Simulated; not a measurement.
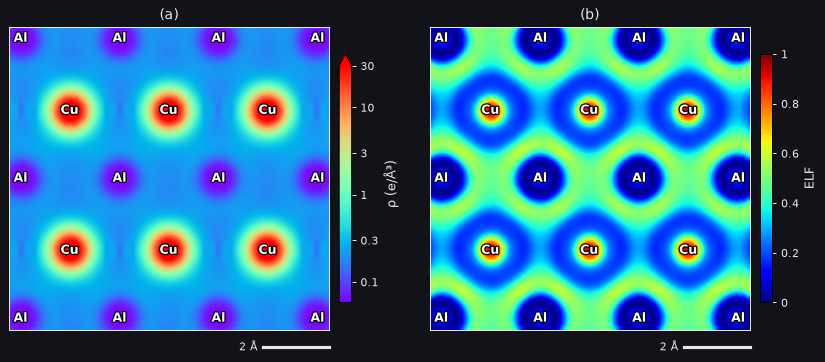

Figure 1: AlCu. (a) valence charge density (pseudo); (b) electron localisation function on the (101) plane of the conventional cell.

Space group P4mm; a structure from a database of computed crystals, not necessarily the ambient phase; changed on purpose from its base cell (atom 1 (Al) moved by (+0.000, -0.100) A along [1 1 0] and z); not relaxed (largest force 0.4 eV/Å); computed pressure about −4 GPa in this cell; computed without spin polarisation.

Method: DFT PBEsol, scalar-relativistic, plane waves, PAW.

Core electrons are frozen (PAW), and the valence fields are smoothed inside the atomic spheres.

> What does the map show?

The plane passes through Al and Cu nuclei. Al–Cu (2.54 Å): ρ is about 0.28 e/Å³ halfway; the ELF is about 0.45 at the midpoint. Al–Cu (2.65 Å): ρ is about 0.24 e/Å³ halfway; the ELF is about 0.40 at the midpoint. Between the atoms the lowest density in this plane is 0.15 e/Å³. The features right at Cu lie inside the PAW spheres, where the map follows smoothed inner orbitals and isn't to be read closely.

> Metal or insulator at this level of theory?

It has no gap at the Fermi level at this level of theory.

Run time: the PBEsol single point behind this (2 atoms in its input) took 33 s on one thread of Intel Xeon at 2.5 GHz (Skylake/Cascade Lake), with a peak memory of 0.47 GiB. Command: `dft run input.yaml --threads 1 --pin off --max-ram 2560MiB --backend cpu --events-out ev --progress --plain --runs-dir out`. The host was shared with other jobs. The program was a development build.
